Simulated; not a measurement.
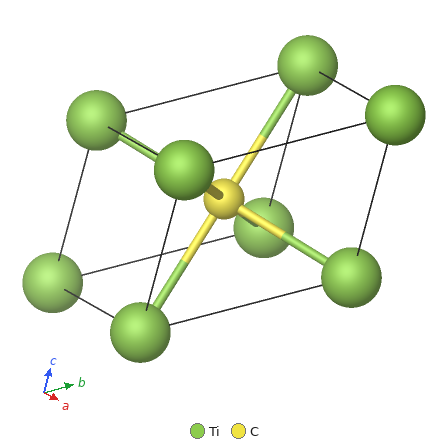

System: TiC, space group Fm-3m (No. 225). The picture shows the cell.

The given structure:
```xyz
2
Lattice="0.0000 2.1640 2.1640 2.1640 0.0000 2.1640 2.1640 2.1640 0.0000" Properties=species:S:1:pos:R:3 pbc="T T T"
Ti    0.0000    0.0000    0.0000
C     2.1640    2.1640    2.1640
```

Computed with an electronic-structure code: all atoms of one element of a crystal moved along a line, all else fixed, by plane-wave density functional theory with PAW datasets, free energies less that of the undisturbed cell; scalar-relativistic. Level: LDA, no spin polarisation.

wave cutoff 420 eV; k mesh 18×18×18; occupations Gaussian; smearing width 0.15 eV; k shift (0, 0, 0) (mesh steps); start as given; moved element Ti; direction (0, 0, −1) (Cartesian unit vector).

Describe the result: the energy change against displacement. The displacement takes the values −0.20, −0.10, 0.00, 0.05, 0.15 Å.

The energy rises on both sides of the starting structure, which is therefore the lowest of these points. The energy change is 0.1788 eV/cell at displacement −0.20 Å and 0.0987 eV/cell at 0.15 Å; the lowest computed point is at displacement 0.00 Å (0.0000 eV/cell).

```csv
displacement (Å),energy change (eV/cell)
-0.20,0.1788
-0.10,0.0441
0.00,0.0000
0.05,0.0112
0.15,0.0987
```

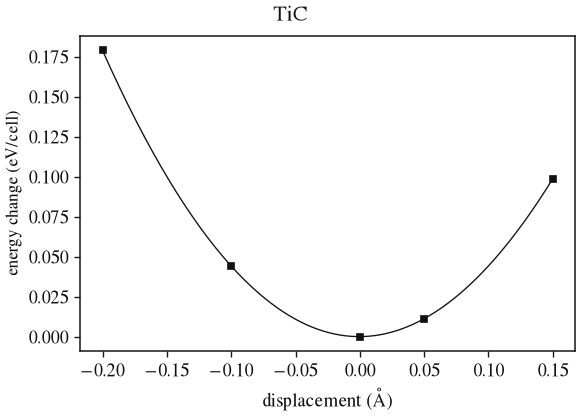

Limits of the calculation: reference crystal is not relaxed.

Timing: 5 of the runs behind this (LDA single point; inputs of 2 atoms) took 6.3 to 19 s of wall time each (median 19 s), on one thread (processor not recorded). The program was a development build.
